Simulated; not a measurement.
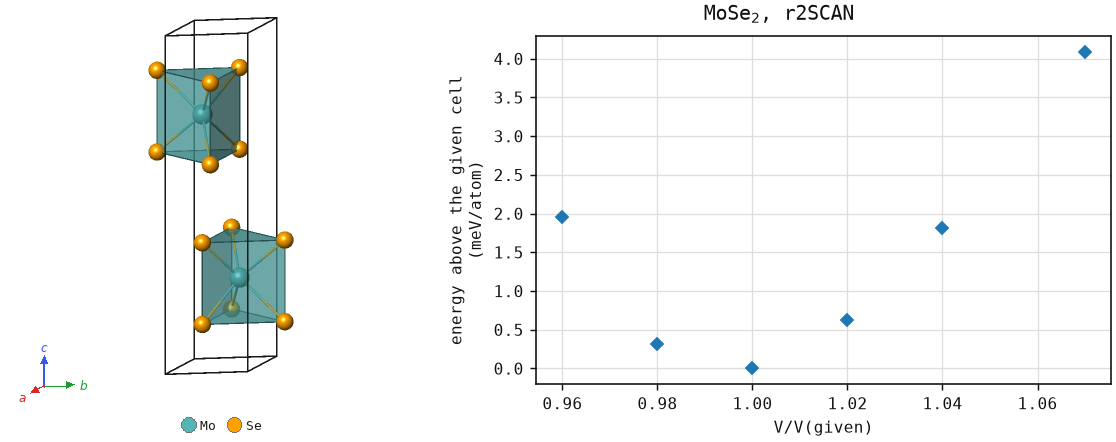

The figure shows the energy above the given cell against V/V(given) for MoSe₂, space group P6_3/mmc (No. 194). The conventional cell is drawn beside the plot.

Cell as given: a = 3.321 Å, b = 3.321 Å, c = 13.700 Å, α = 90.00°, β = 90.00°, γ = 120.00°; 6 atoms.

How it was computed, with an electronic-structure code: plane-wave density functional theory, PAW datasets, Gaussian smearing 0.05 eV: equation of state, the given cell scaled in volume with shape and atoms relaxed at each volume (as far as symmetry leaves them free). Level: r2SCAN, collinear spin. The state reached is without moments.

- PAW set: soft_2
- wave cutoff: 500 eV
- k mesh: 8×8×2
- symmetry use: detected

V(given) is 21.81 Å³/atom.

Q: Where is the energy above the given cell lowest, and are there other minima?

A: The lowest computed point is at V/V(given) 1.00 (0.00 meV/atom), and no other minimum shows.

Keep in mind: no fit given, since scatter or the place of the minimum failed its tests; not tested for a lower state; in some of the runs the starting moments died away.

Run times: 6 of the runs behind this (inputs of 6 atoms) took 49 to 61 s of wall time each (median 53 s), on 4 threads of Arm Neoverse V2. Launch command: `dft run input.yaml --threads 4 --pin off --max-ram 7168MiB --backend cpu --events-out ev --progress --plain --runs-dir out`. The hosts were shared with other jobs. The program was a development build.
